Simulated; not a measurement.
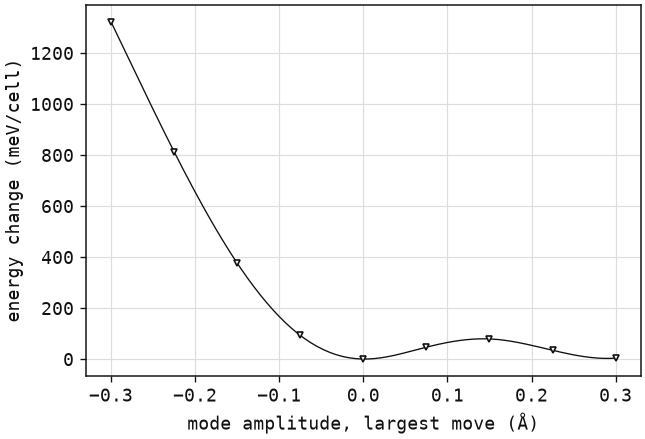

Plotted: energy change against mode amplitude for P, space group R-3m (No. 166).

Structure:
```yaml
crystal:
  lattice:
    - [1.71385, 0.98949, 2.91891]
    - [-1.71385, 0.98949, 2.91891]
    - [0.00000, -1.97898, 2.91891]
  atoms:
    - { symbol: P, position: [0.23367, 0.23367, 0.23367] }
    - { symbol: P, position: [0.76633, 0.76633, 0.76633] }
```

Displacement pattern for amplitude 1 (x, y, z for each atom, in the order of the cell):
| atom | x | y | z |
| --- | --- | --- | --- |
| P1 | 0.00 | 0.00 | 1.00 |
| P2 | 0.00 | 0.00 | −1.00 |

Computed with an electronic-structure code: a normal mode of the cell frozen into a crystal at growing amplitude, by plane-wave density functional theory with PAW datasets, free energies less that of the undisturbed cell, pressure positive in compression; scalar-relativistic. Level: PBE with D3(BJ), no spin polarisation.

- wave cutoff: 420 eV
- k mesh: 24×24×24
- occupations: Gaussian
- smearing width: 0.15 eV
- k shift: (0, 0, 0) (mesh steps)
- start: relaxed

From this curve and the settings, what does the calculation give for the force along the mode and pressure at the same points?

The force along the mode goes from 6.80 eV/Å at mode amplitude −0.300 Å to −0.47 eV/Å at 0.300 Å, not monotonically, with a low of −0.84 eV/Å at 0.075 Å, and changes sign near 0.005 Å, 0.141 Å and 0.274 Å. The pressure goes from 20.1 GPa at mode amplitude −0.300 Å to 0.8 GPa at 0.300 Å, not monotonically, with a low of −6.6 GPa at 0.150 Å, and changes sign near −0.002 Å and 0.287 Å.

```csv
"mode amplitude, largest move (Å)",force along the mode (eV/Å),pressure (GPa)
-0.300,6.80,20.1
-0.225,6.52,14.7
-0.150,4.94,9.5
-0.075,2.52,4.6
0.000,0.06,-0.1
0.075,-0.84,-4.9
0.150,0.11,-6.6
0.225,0.89,-4.1
0.300,-0.47,0.8
```

Cost: 9 of the runs behind this (PBE+D3(BJ) single point; inputs of 2 atoms) took 38 to 64 s of wall time each (median 42 s), on 2 threads of Intel Xeon at 2.5 GHz (Skylake/Cascade Lake). Launch command: `dft run input.yaml --threads 2 --pin off --max-ram 5120MiB --backend cpu --events-out ev --progress --plain --runs-dir out`. The hosts were shared with other jobs. The program was a development build.
